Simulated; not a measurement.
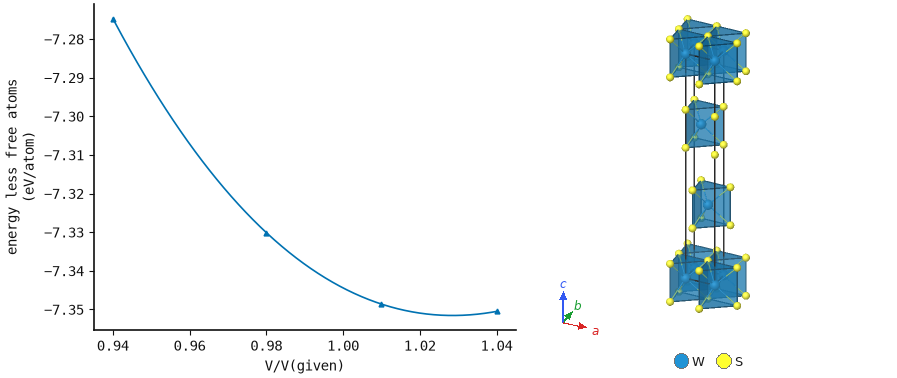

Energy less free atoms against V/V(given) for WS₂, space group R3m (No. 160). The conventional cell is drawn beside the plot.

V(given) is 17.74 Å³/atom.

The energy less free atoms falls from −7.2747 eV/atom at V/V(given) 0.94 to −7.3505 eV/atom at 1.04.

How it was computed, with an electronic-structure code: periodic Kohn-Sham DFT of a crystal at fixed atoms, scaled to the stated factor times the given cell, energy less spherical unpolarised free atoms. Level: PBE.

method all-electron LAPW; relativity scalar; k mesh 13×13×13; occupations Fermi–Dirac; smearing width 0.08 eV; basis error target 0.5 (meV/atom); nucleus Gaussian.

Cell as given: a = 6.427 Å, b = 6.427 Å, c = 6.427 Å, α = 28.44°, β = 28.44°, γ = 28.44°; 3 atoms.

Keep in mind: no spin-orbit coupling on heavy atoms; the atomic fractions, and in a volume scan the shape, are frozen while scaling, which makes layered, chain and framework solids too stiff.

Cost: 4 timed runs behind this (inputs of 3 atoms) needed 5.3 to 5.8 min of wall time each, on one thread of Arm Neoverse V1. The hosts were shared with other jobs. The program was a development build.
